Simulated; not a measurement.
## Nudged elastic band of Zr₈N₉ (part 1 of 2)

System: Zr₈N₉ (defect cell, 17 atoms in the cell).
Method: DFT PBE, scalar-relativistic, plane waves, PAW, no spin polarisation.

The structure derives from a Materials Project entry. It belongs to a series of runs on one base structure; here: climbing-image band for the jump of N by 2.29 A. Figures and captions count atoms from 1; the log counts them from 0 in places.

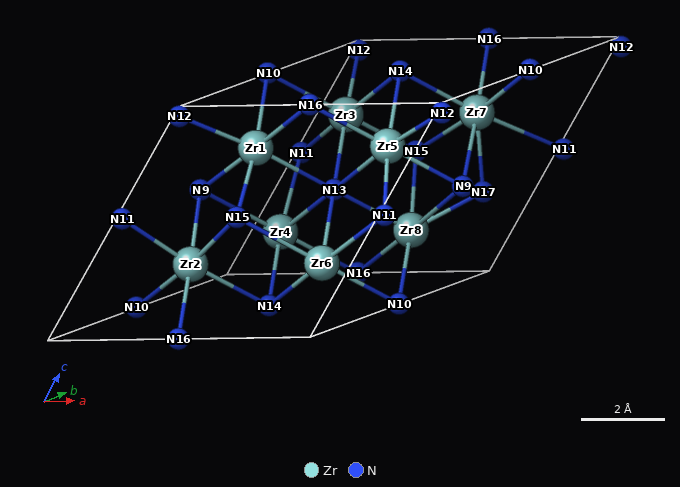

*The starting structure (ball-and-stick view of the cell of the calculation, seen at an oblique angle; atoms are numbered from 1 in the order of the input). An atom can appear more than once, as a periodic image.*

Input file:
```yaml
crystal:
  lattice:
    - [4.5945978679, 0.0, -4.5945978679]
    - [0.0, 4.5945978679, -4.5945978679]
    - [4.5945978679, 4.5945978679, 0.0]
  atoms:
    - { symbol: Zr, position: [0.2488038125, 0.2488310986, 0.7487502797] }
    - { symbol: Zr, position: [0.2488723572, 0.2488320386, 0.2519992748] }
    - { symbol: Zr, position: [0.2488620234, 0.7521530971, 0.748739602] }
    - { symbol: Zr, position: [0.2514010372, 0.7490642214, 0.2490729205] }
    - { symbol: Zr, position: [0.7521890268, 0.2488532125, 0.7487488475] }
    - { symbol: Zr, position: [0.7490699267, 0.2514214143, 0.2490393268] }
    - { symbol: Zr, position: [0.7490422734, 0.7490502527, 0.7514736243] }
    - { symbol: Zr, position: [0.7490564738, 0.7490589094, 0.2490966863] }
    - { symbol: "N", position: [0.0153630936, 0.4526499362, 0.5152203341] }
    - { symbol: "N", position: [-0.0042053013, 0.5009555671, 0.0009180413] }
    - { symbol: "N", position: [0.0153422511, 1.0153400935, 0.5152490087] }
    - { symbol: "N", position: [0.0153234871, 1.0152932586, -0.0473592863] }
    - { symbol: "N", position: [0.5009659465, 0.5009357786, 0.4957130105] }
    - { symbol: "N", position: [0.5009300733, 0.5009455321, 0.0009256834] }
    - { symbol: "N", position: [0.452659854, 1.0153478466, 0.5152387419] }
    - { symbol: "N", position: [0.5009584723, 0.9957879696, 0.0009033137] }
    - { symbol: "N", position: [0.8746319976, 0.874635087, 0.3747005359] }
basis:
  ecutwfc: 420
  xc_grid: 2
kpoints:
  mp_grid: { grid: [4, 4, 4], shift: [0.0, 0.0, 0.0] }
hamiltonian:
  xc: pbe
scf:
  occupations: { method: gaussian, width: 0.1 }
output:
  forces: true
neb:
  images: 5
  f_tol: 0.05
  max_iterations: 70
  order_check: false
  final_atoms:
    - { symbol: Zr, position: [0.2512497203, 0.2463851908, 0.7511689014] }
    - { symbol: Zr, position: [0.2485263757, 0.2495661504, 0.2509497473] }
    - { symbol: Zr, position: [0.2512511525, 0.7497910869, 0.7511467875] }
    - { symbol: Zr, position: [0.251260398, 0.7497547225, 0.2478469029] }
    - { symbol: Zr, position: [0.7509606732, 0.2495306678, 0.7485785857] }
    - { symbol: Zr, position: [0.7509270795, 0.249538179, 0.2509357786] }
    - { symbol: Zr, position: [0.7480007252, 0.7497036707, 0.7511679614] }
    - { symbol: Zr, position: [0.7509033137, 0.7472120695, 0.2509410906] }
    - { symbol: "N", position: [-0.0009180413, 0.4976683071, 0.4990444329] }
    - { symbol: "N", position: [-0.0009033137, 0.4976497556, 0.0042120304] }
    - { symbol: "N", position: [-0.0009256834, 1.0028012888, 0.4990544679] }
    - { symbol: "N", position: [0.0473592863, 0.9832574594, -0.0152932586] }
    - { symbol: "N", position: [0.5042869895, 0.4976147357, 0.4990642214] }
    - { symbol: "N", position: [0.4847509913, 0.5459313533, -0.0153400935] }
    - { symbol: "N", position: [0.4847796659, 0.9832333639, 0.5473500638] }
    - { symbol: "N", position: [0.4847612581, 0.9832464424, -0.0153478466] }
    - { symbol: "N", position: [0.6252994641, 1.1239676205, 0.125364913] }
```

Hardware: 4 threads of Arm Neoverse V2, 24 GiB of memory available, shared host.

Command:
```bash
dft run input.yaml --threads 4 --pin off --max-ram 10240MiB --backend cpu --events-out ev --progress --plain --runs-dir out
```

Log:
```
Warning: neb: disabling space-group detection — the band's intermediate images generally break the endpoint symmetry, so no spatial operation reduces the k-mesh or symmetrises the density, except that a semilocal band can use its path's symmetry ahead of convergence; time reversal is kept, so that k and −k are solved as one point where they differ and the mesh holds both, and exact exchange and, on two spinor components, a DFT+U term hold to it where the run has them: on two components no moment then forms, and a state that bears one, which a typed moment (crystal.atoms[].spin; refused beside efield: under a hybrid functional) reaches, can lie lower, under hf by electronvolts; crystal.symmetry.detect: false (a key that needs symmetry detection or time reversal refuses this as the deck is read) with time_reversal: false beside it drops time reversal too
Engine: dft, aarch64-unknown-linux-gnu
Pseudopotentials: kind: paw
Pseudopotential: Zr, paw, valence charge 12, recommended cutoff 420 eV (normal), Zr.paw
Pseudopotential: N, paw, valence charge 5, recommended cutoff 420 eV (normal), N.paw
Functional definition: PBE
  parameter kappa = 0.804
  parameter beta = 0.06672455060314922
  exchange = pbe_x(kappa = kappa, mu = beta*pi^2/3)
  correlation = pbe_c(beta = beta)
parallel-image band execution: 4 concurrent image workers
NEB image 0
Crystal: 17 atoms, lattice volume = 193.987 Å³
Basis set: ecut = 420 eV, 3767 PW (Γ), exchange–correlation on 90×90×90 points (8 copies of the dense FFT grid, shifted against one another)
Bands: 88, of which v1, the nominal top of the filled ones, is band 71 counted from 1 (70 counted from 0)
Symmetry: 1 space group operations
k-points: 36 of 64 (time reversal used)
Non-local potential: Zr, projectors of the file, l = 0: 3, l = 1: 2, l = 2: 2, l = 3: 2
Non-local potential: N, projectors of the file, l = 0: 2, l = 1: 2, l = 2: 1
PAW form: soft (Blöchl's): semilocal exchange-correlation on the pseudo side does not see the compensation charge
PAW one-centre angular grid: Zr, 590 points (default); XC on 64 Gauss nodes
PAW one-centre angular grid: N, 110 points (default); XC on 64 Gauss nodes
Initial density: superposition of atomic densities (neutral atoms: chi_scale 0, normalization atom), corrected by the library's trained network
Initial wavefunctions: pseudopotential atomic-orbital guess
Functional: x = pbe(κ = 0.804, μ = 0.2195149727645171), c = pbe(β = 0.06672455060314922)
SCF iter   1: F=—  HF=-36951.211425 eV  |F-HF|=—  |Δ(HF+E_count)|=         —  Δρ=6.29e-3  dr2=1.13e-1  ethr=1.77e-3  ⟨swp⟩=4.4  Hψ=11896  notcnv=0
preconditioner: auto → Kerker (q_TF=auto, 2.587 Å⁻¹)  [metal: Δε(μ)=0.033 eV  Ē_g=17.112 eV  σ=0.100 eV  W_gap=0.18  n_scr=58 (ndim 8)  ℏωp=29.8 eV  f_vac=0.000  D(μ)=12.37/eV (n_scr^D=136)]
SCF iter   2: F=—  HF=-36951.190557 eV  |F-HF|=—  |Δ(HF+E_count)|=   2.09e-2  Δρ=3.13e-3  dr2=2.11e-2  ethr=8.02e-5  ⟨swp⟩=2.2  Hψ=4602  notcnv=0  defer=4
SCF iter   3: F=—  HF=-36951.187202 eV  |F-HF|=—  |Δ(HF+E_count)|=   3.35e-3  Δρ=1.25e-3  dr2=5.38e-3  ethr=1.50e-5  ⟨swp⟩=2.2  Hψ=3988  notcnv=0  defer=4
SCF iter   4: F=—  HF=-36951.186272 eV  |F-HF|=—  |Δ(HF+E_count)|=   9.30e-4  Δρ=3.50e-4  dr2=1.87e-4  ethr=3.82e-6  ⟨swp⟩=2.0  Hψ=3872  notcnv=0  defer=4
SCF iter   5: F=—  HF=-36951.186251 eV  |F-HF|=—  |Δ(HF+E_count)|=   2.06e-5  Δρ=1.61e-4  dr2=6.33e-5  ethr=1.33e-7  ⟨swp⟩=2.0  Hψ=4190  notcnv=0  defer=4
SCF iter   6: F=—  HF=-36951.186509 eV  |F-HF|=—  |Δ(HF+E_count)|=   2.58e-4  Δρ=4.17e-5  dr2=2.25e-6  ethr=4.49e-8  ⟨swp⟩=2.0  Hψ=4182  notcnv=0  defer=4
SCF iter   7: F=—  HF=-36951.186510 eV  |F-HF|=—  |Δ(HF+E_count)|=   4.75e-7  Δρ=1.34e-5  dr2=4.11e-7  ethr=1.60e-9  ⟨swp⟩=2.0  Hψ=4174  notcnv=0  defer=4
SCF iter   8: F=-36951.186510 eV  HF=-36951.186510 eV  |F-HF|=1.29e-8  |Δ(HF+E_count)|=   4.72e-8  Δρ=4.62e-6  dr2=3.44e-8  ethr=7.09e-11  ⟨swp⟩=4.0  Hψ=9793  notcnv=0
SCF 1 converged in 8 iterations: F = -36951.186510 eV  dr2 = 3.44e-8
  greatest PAW one-centre occupation: 0.996 electrons in one spin orbital (limit 2), on the Zr atom at site 6 (counted from 0), in its partial waves of l = 0
NSCF: frozen V_eff on 36 k-points
NEB image 6
SCF iter   1: F=—  HF=-36951.211220 eV  |F-HF|=—  |Δ(HF+E_count)|=         —  Δρ=6.29e-3  dr2=1.13e-1  ethr=1.77e-3  ⟨swp⟩=4.4  Hψ=11914  notcnv=0
preconditioner: auto → Kerker (q_TF=auto, 2.587 Å⁻¹)  [metal: Δε(μ)=0.033 eV  Ē_g=17.112 eV  σ=0.100 eV  W_gap=0.19  n_scr=58 (ndim 8)  ℏωp=29.8 eV  f_vac=0.000  D(μ)=12.37/eV (n_scr^D=136)]
SCF iter   2: F=—  HF=-36951.190566 eV  |F-HF|=—  |Δ(HF+E_count)|=   2.07e-2  Δρ=3.13e-3  dr2=2.11e-2  ethr=8.02e-5  ⟨swp⟩=2.2  Hψ=4461  notcnv=0  defer=1
SCF iter   3: F=—  HF=-36951.187205 eV  |F-HF|=—  |Δ(HF+E_count)|=   3.36e-3  Δρ=1.25e-3  dr2=5.40e-3  ethr=1.50e-5  ⟨swp⟩=2.2  Hψ=3995  notcnv=0  defer=1
SCF iter   4: F=—  HF=-36951.186265 eV  |F-HF|=—  |Δ(HF+E_count)|=   9.40e-4  Δρ=3.49e-4  dr2=1.87e-4  ethr=3.83e-6  ⟨swp⟩=2.0  Hψ=3872  notcnv=0  defer=1
SCF iter   5: F=—  HF=-36951.186250 eV  |F-HF|=—  |Δ(HF+E_count)|=   1.49e-5  Δρ=1.61e-4  dr2=6.31e-5  ethr=1.33e-7  ⟨swp⟩=2.0  Hψ=4190  notcnv=0  defer=1
SCF iter   6: F=—  HF=-36951.186509 eV  |F-HF|=—  |Δ(HF+E_count)|=   2.59e-4  Δρ=4.19e-5  dr2=2.28e-6  ethr=4.48e-8  ⟨swp⟩=2.0  Hψ=4182  notcnv=0  defer=1
SCF iter   7: F=—  HF=-36951.186510 eV  |F-HF|=—  |Δ(HF+E_count)|=   4.70e-7  Δρ=1.32e-5  dr2=4.01e-7  ethr=1.61e-9  ⟨swp⟩=2.0  Hψ=4174  notcnv=0  defer=1
SCF iter   8: F=-36951.186510 eV  HF=-36951.186510 eV  |F-HF|=1.43e-8  |Δ(HF+E_count)|=   4.44e-8  Δρ=4.68e-6  dr2=3.57e-8  ethr=7.09e-11  ⟨swp⟩=4.0  Hψ=9793  notcnv=0
SCF 2 converged in 8 iterations: F = -36951.186510 eV  dr2 = 3.57e-8
[... from here on the iterations of each SCF are left out, up to the last one ...]
NSCF: frozen V_eff on 36 k-points
NEB end point (image 0): max|allowed force component| = 4.637e-3 eV/Å (the criterion of neb.relax_end_points is 1.000e-2)
NEB end point (image 6): max|allowed force component| = 4.636e-3 eV/Å (the criterion of neb.relax_end_points is 1.000e-2)
NEB image 1
preconditioner: auto → Kerker (q_TF=auto, 2.587 Å⁻¹)  [metal: Δε(μ)=0.015 eV  Ē_g=17.155 eV  σ=0.100 eV  W_gap=0.09  n_scr=58 (ndim 8)  ℏωp=29.8 eV  f_vac=0.000  D(μ)=6.03/eV (n_scr^D=58)]
SCF 3 converged in 8 iterations: F = -36949.516805 eV  dr2 = 8.78e-8
NEB image 2
preconditioner: auto → Kerker (q_TF=auto, 2.587 Å⁻¹)  [metal: Δε(μ)=0.018 eV  Ē_g=17.173 eV  σ=0.100 eV  W_gap=0.10  n_scr=58 (ndim 8)  ℏωp=29.8 eV  f_vac=0.000  D(μ)=6.00/eV (n_scr^D=50)]
SCF 4 converged in 9 iterations: F = -36945.810110 eV  dr2 = 2.10e-8
NEB image 3
preconditioner: auto → Kerker (q_TF=auto, 2.587 Å⁻¹)  [metal: Δε(μ)=0.017 eV  Ē_g=17.172 eV  σ=0.100 eV  W_gap=0.10  n_scr=58 (ndim 8)  ℏωp=29.8 eV  f_vac=0.000  D(μ)=9.65/eV (n_scr^D=88)]
SCF 5 converged in 9 iterations: F = -36943.813093 eV  dr2 = 1.74e-8
NEB image 4
preconditioner: auto → Kerker (q_TF=auto, 2.587 Å⁻¹)  [metal: Δε(μ)=0.017 eV  Ē_g=17.173 eV  σ=0.100 eV  W_gap=0.10  n_scr=58 (ndim 8)  ℏωp=29.8 eV  f_vac=0.000  D(μ)=6.00/eV (n_scr^D=50)]
SCF 6 converged in 9 iterations: F = -36945.810058 eV  dr2 = 2.13e-8
NEB image 5
preconditioner: auto → Kerker (q_TF=auto, 2.587 Å⁻¹)  [metal: Δε(μ)=0.016 eV  Ē_g=17.155 eV  σ=0.100 eV  W_gap=0.09  n_scr=58 (ndim 8)  ℏωp=29.8 eV  f_vac=0.000  D(μ)=6.03/eV (n_scr^D=58)]
SCF 7 converged in 8 iterations: F = -36949.516748 eV  dr2 = 8.90e-8
NEB iter   1: max|band force component| = 1.229e1 eV/Å  barrier→ = 7.3734 eV  barrier← = 7.3734 eV  Δτ_max = 0.2000 Å  (59 SCF iters)
NEB image 1
Initial density: handed on by an earlier stage of this run
Initial wavefunctions: those handed on with the density
preconditioner: auto → Kerker (q_TF=auto, 2.587 Å⁻¹)  [metal: Δε(μ)=0.045 eV  Ē_g=17.104 eV  σ=0.100 eV  W_gap=0.25  n_scr=58 (ndim 8)  ℏωp=29.8 eV  f_vac=0.000  D(μ)=5.37/eV (n_scr^D=26)]
SCF 8 converged in 9 iterations: F = -36950.257680 eV  dr2 = 9.25e-8
NEB image 2
preconditioner: auto → Kerker (q_TF=auto, 2.587 Å⁻¹)  [metal: Δε(μ)=0.030 eV  Ē_g=17.085 eV  σ=0.100 eV  W_gap=0.17  n_scr=58 (ndim 8)  ℏωp=29.8 eV  f_vac=0.000  D(μ)=5.13/eV (n_scr^D=26)]
SCF 9 converged in 10 iterations: F = -36948.297144 eV  dr2 = 2.03e-8
NEB image 3
preconditioner: auto → Kerker (q_TF=auto, 2.587 Å⁻¹)  [metal: Δε(μ)=0.012 eV  Ē_g=17.096 eV  σ=0.100 eV  W_gap=0.07  n_scr=58 (ndim 8)  ℏωp=29.8 eV  f_vac=0.000  D(μ)=6.94/eV (n_scr^D=58)]
SCF 10 converged in 10 iterations: F = -36947.620546 eV  dr2 = 1.81e-8
NEB image 4
SCF 11 converged in 10 iterations: F = -36948.297137 eV  dr2 = 2.07e-8
NEB image 5
SCF 12 converged in 9 iterations: F = -36950.257735 eV  dr2 = 9.23e-8
NEB iter   2: max|band force component| = 1.864e0 eV/Å  barrier→ = 3.5660 eV  barrier← = 3.5660 eV  Δτ_max = 0.1446 Å  (48 SCF iters)
[... from here on the SCF iterations and repeated set-up lines of each step are left out, up to the last step ...]
NEB image 1
SCF 13 converged in 9 iterations: F = -36950.548326 eV  dr2 = 2.26e-8
NEB image 2
SCF 14 converged in 9 iterations: F = -36948.921650 eV  dr2 = 6.99e-8
NEB image 3
SCF 15 converged in 9 iterations: F = -36948.379211 eV  dr2 = 5.21e-8
NEB image 4
SCF 16 converged in 9 iterations: F = -36948.921726 eV  dr2 = 7.04e-8
NEB image 5
SCF 17 converged in 9 iterations: F = -36950.548501 eV  dr2 = 2.24e-8
NEB iter   3: max|band force component| = 5.866e-1 eV/Å  barrier→ = 2.8073 eV  barrier← = 2.8073 eV  Δτ_max = 0.0299 Å  (45 SCF iters)
NEB image 1
SCF 18 converged in 8 iterations: F = -36950.564367 eV  dr2 = 5.05e-8
NEB image 2
SCF 19 converged in 8 iterations: F = -36948.982884 eV  dr2 = 3.50e-8
NEB image 3
SCF 20 converged in 7 iterations: F = -36948.451627 eV  dr2 = 9.35e-8
NEB image 4
SCF 21 converged in 8 iterations: F = -36948.983035 eV  dr2 = 3.48e-8
NEB image 5
SCF 22 converged in 8 iterations: F = -36950.564602 eV  dr2 = 5.06e-8
NEB iter   4: max|band force component| = 1.696e-1 eV/Å  barrier→ = 2.7349 eV  barrier← = 2.7349 eV  CI = image 3  Δτ_max = 0.0136 Å  (39 SCF iters)
NEB image 1
SCF 23 converged in 7 iterations: F = -36950.578280 eV  dr2 = 4.11e-8
NEB image 2
SCF 24 converged in 7 iterations: F = -36948.997611 eV  dr2 = 4.64e-8
NEB image 3
SCF 25 converged in 7 iterations: F = -36948.461439 eV  dr2 = 2.60e-8
NEB image 4
SCF 26 converged in 7 iterations: F = -36948.997658 eV  dr2 = 4.64e-8
NEB image 5
SCF 27 converged in 7 iterations: F = -36950.578469 eV  dr2 = 4.13e-8
NEB iter   5: max|band force component| = 5.356e-2 eV/Å  barrier→ = 2.7251 eV  barrier← = 2.7251 eV  CI = image 3  Δτ_max = 0.0040 Å  (35 SCF iters)
NEB image 1
preconditioner: auto → Kerker (q_TF=auto, 2.587 Å⁻¹)  [metal: Δε(μ)=0.018 eV  Ē_g=17.103 eV  σ=0.100 eV  W_gap=0.10  n_scr=58 (ndim 8)  ℏωp=29.8 eV  f_vac=0.000  D(μ)=6.49/eV (n_scr^D=58)]
SCF 28 converged in 6 iterations: F = -36950.580726 eV  dr2 = 7.56e-8
NEB image 2
preconditioner: auto → Kerker (q_TF=auto, 2.587 Å⁻¹)  [metal: Δε(μ)=0.011 eV  Ē_g=17.115 eV  σ=0.100 eV  W_gap=0.06  n_scr=58 (ndim 8)  ℏωp=29.8 eV  f_vac=0.000  D(μ)=4.72/eV (n_scr^D=26)]
SCF 29 converged in 6 iterations: F = -36948.999133 eV  dr2 = 6.84e-8
NEB image 3
preconditioner: auto → Kerker (q_TF=auto, 2.587 Å⁻¹)  [metal: Δε(μ)=0.037 eV  Ē_g=17.130 eV  σ=0.100 eV  W_gap=0.21  n_scr=58 (ndim 8)  ℏωp=29.8 eV  f_vac=0.000  D(μ)=4.67/eV (n_scr^D=26)]
SCF 30 converged in 6 iterations: F = -36948.462032 eV  dr2 = 6.75e-8
NEB image 4
SCF 31 converged in 6 iterations: F = -36948.999230 eV  dr2 = 6.81e-8
NEB image 5
iter 1 solved again at ethr=6.08e-7 eV; its pass at ethr=3.10e-3 eV (dr2=8.57e-4 eV) is discarded
SCF iter   1: F=—  HF=-36950.580894 eV  |F-HF|=—  |Δ(HF+E_count)|=         —  Δρ=4.45e-4  dr2=7.99e-4  ethr=6.08e-7  ⟨swp⟩=2.0  Hψ=11730  notcnv=0
SCF iter   2: F=—  HF=-36950.580770 eV  |F-HF|=—  |Δ(HF+E_count)|=   1.24e-4  Δρ=2.45e-4  dr2=2.94e-4  ethr=5.66e-7  ⟨swp⟩=1.1  Hψ=3171  notcnv=0
SCF iter   3: F=—  HF=-36950.580697 eV  |F-HF|=—  |Δ(HF+E_count)|=   7.38e-5  Δρ=1.30e-4  dr2=7.32e-5  ethr=2.09e-7  ⟨swp⟩=2.0  Hψ=4225  notcnv=0
SCF iter   4: F=—  HF=-36950.580941 eV  |F-HF|=—  |Δ(HF+E_count)|=   2.44e-4  Δρ=3.99e-5  dr2=3.65e-6  ethr=5.19e-8  ⟨swp⟩=2.0  Hψ=4401  notcnv=0
SCF iter   5: F=—  HF=-36950.580940 eV  |F-HF|=—  |Δ(HF+E_count)|=   8.25e-7  Δρ=1.10e-5  dr2=2.44e-7  ethr=2.59e-9  ⟨swp⟩=2.0  Hψ=4322  notcnv=0
SCF iter   6: F=-36950.580940 eV  HF=-36950.580940 eV  |F-HF|=5.85e-8  |Δ(HF+E_count)|=   2.43e-8  Δρ=5.62e-6  dr2=7.55e-8  ethr=7.09e-11  ⟨swp⟩=4.1  Hψ=9810  notcnv=0
SCF 32 converged in 6 iterations: F = -36950.580940 eV  dr2 = 7.55e-8
NEB image 1
NSCF: frozen V_eff on 36 k-points
NEB image 2
NSCF: frozen V_eff on 36 k-points
NEB image 4
NSCF: frozen V_eff on 36 k-points
NEB image 5
NSCF: frozen V_eff on 36 k-points
NEB image 3
NSCF: frozen V_eff on 36 k-points
the search or the solves at the SCF's close seem to have found levels that the self-consistency loop had missed (the run counts 2). By its estimate they hold under 1e-12 electrons; where the run keeps them, the occupations were computed again with them
NEB iter   6: max|band force component| = 2.525e-2 eV/Å  barrier→ = 2.7245 eV  barrier← = 2.7245 eV  CI = image 3  Δτ_max = 0.0000 Å  (30 SCF iters)
```

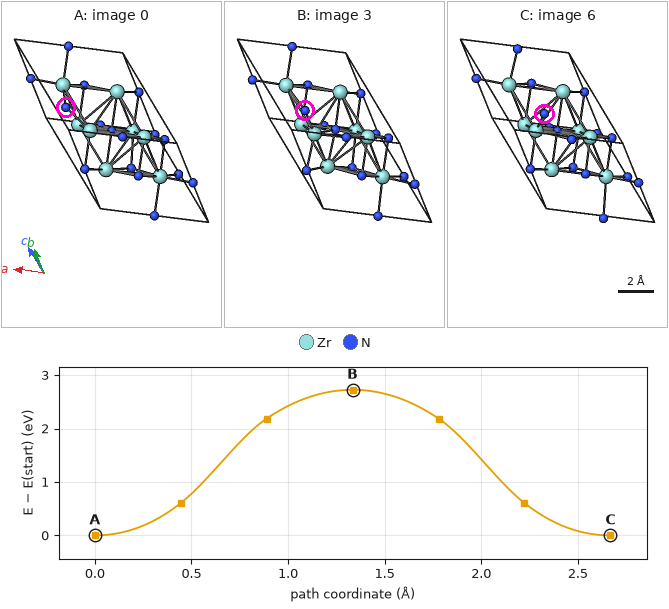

*Images of the last band (counted from 0; ball-and-stick, reduced simulation cell, seen at an oblique angle), with the moving atom and its periodic copies ringed, above the energy along the path; the line is a cubic interpolation that uses the forces.*

The highest image is number 3, 2.724 eV above the start and 2.724 eV above the end (the climbing image); start and end have the same energy. The path is 2.67 Å long, and N17 moves most (2.29 Å). The band converged in 6 iterations.

```
SCF converged after 6 iterations
Free energy (F): -36948.462032 eV
Harris-Foulkes:  -36948.462032 eV  (|F-HF|=5.58e-8)
Internal energy: -36948.438855 eV  (E = F + TS)
E sigma→0 (E₀):  -36948.450443 eV
Entropy (-TS):   -0.023177 eV (-1.363 meV/atom)
Fermi energy:    17.984003 eV
--- Per-component energies (eV) ---
  E_band       = -128.246683
  E_kinetic    = 3894.026173
  E_local      = -5076.359776  (includes V_loc(G=0)·N_el)
  E_nonlocal   = 1034.962672
  E_hartree    = 1538.244208
  E_xc         = -1860.606123
  E_vxc        = -2250.897537  (∫ρ·V_xc dr)
  E_paw        = -24771.605875  (= ΣΔE_a)
  E_vpaw       = -806.467504  (= ΣTr[D̂ρ^β])
  E_aug_tail   = 0.001029  (compensation charges beyond the density's cutoff)
  E_ewald      = -11707.101163
  E_smearing   = -0.023177  (= −TS)
  E_closure    = -0.000000  (closes the sum)
  Σ components = -36948.462032   (vs F -36948.462032, Δ=0.00e0)
--- Forces (eV/Å), atoms counted from 1 ---
  atom   1  Zr     0.00000436     0.01047265    -0.00966248
  atom   2  Zr     0.00345625    -0.00431190    -0.00432529
  atom   3  Zr    -0.00001497    -0.00967036     0.01045834
  atom   4  Zr    -0.00389446     0.00403691     0.00402717
  atom   5  Zr     0.00390657     0.00408836     0.00405498
  atom   6  Zr     0.00001728    -0.01673861     0.01380112
  atom   7  Zr    -0.00344306    -0.00435980    -0.00432947
  atom   8  Zr     0.00000129     0.01377126    -0.01671669
  atom   9  N     -0.00298618    -0.00449860     0.00438748
  atom  10  N     -0.00000672     0.00177022     0.00173667
  atom  11  N     -0.00297894     0.00438200    -0.00448791
  atom  12  N      0.00002391    -0.02525838    -0.02525262
  atom  13  N      0.00001390    -0.00187466    -0.00186838
  atom  14  N      0.00297352     0.00438349    -0.00448626
  atom  15  N     -0.00001426     0.01305511     0.01300006
  atom  16  N      0.00297729    -0.00449740     0.00438586
  atom  17  N     -0.00003565     0.01510910     0.01513671
  max |Σ_I F_I| component: 1.41e-4 eV/Å
--- Band table (eV; the first three rows and the last of 36) ---
```
